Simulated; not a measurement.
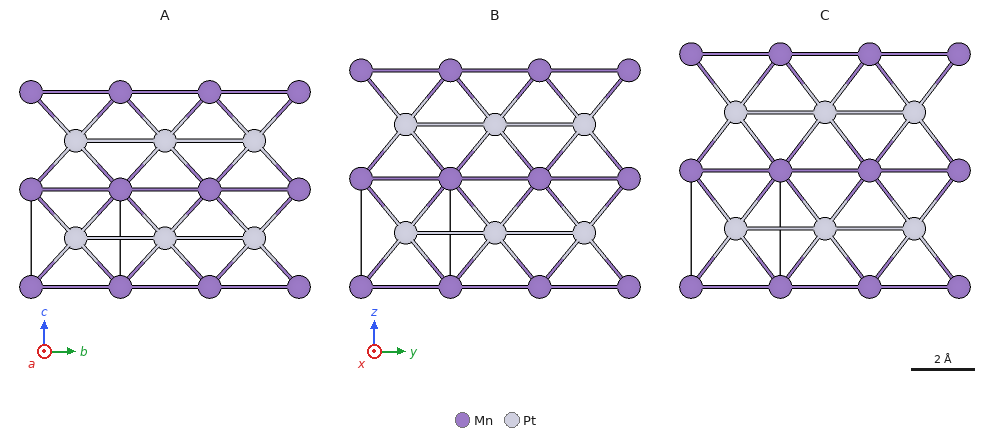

Frames of a one-coordinate scan of solid MnPt (P4/mmm). x, y and z are the Cartesian axes of the input. A ball-and-stick model of the cell of the calculation, repeated 3 × 3 × 2 with one cell outlined, seen along the a axis.

Method: DFT PBEsol, scalar-relativistic, plane waves, PAW. Settings: plane-wave cutoff 420 eV; k-point mesh 20 × 20 × 18; occupations gaussian; smearing width 0.15 eV; collinear spin. Energies (free energies at the smearing named) are counted from the relaxed crystal.

Question: Which coordinate changes from frame to frame?

Answer: The cell is strained along z alone, with the atoms kept at their fractional coordinates. In the frames the strain is −0.10 (A), 0.00 (B), 0.075 (C). Their energies are 131.6 meV/atom, 0.0 meV/atom, 58.1 meV/atom.

Cost: 5 of the runs behind this (PBEsol single point; inputs of 2 atoms) needed 57 to 66 s of wall time each (median 60 s), on one thread of Intel Xeon Platinum 8488C (Sapphire Rapids). The hosts were shared, and the program was a development build.
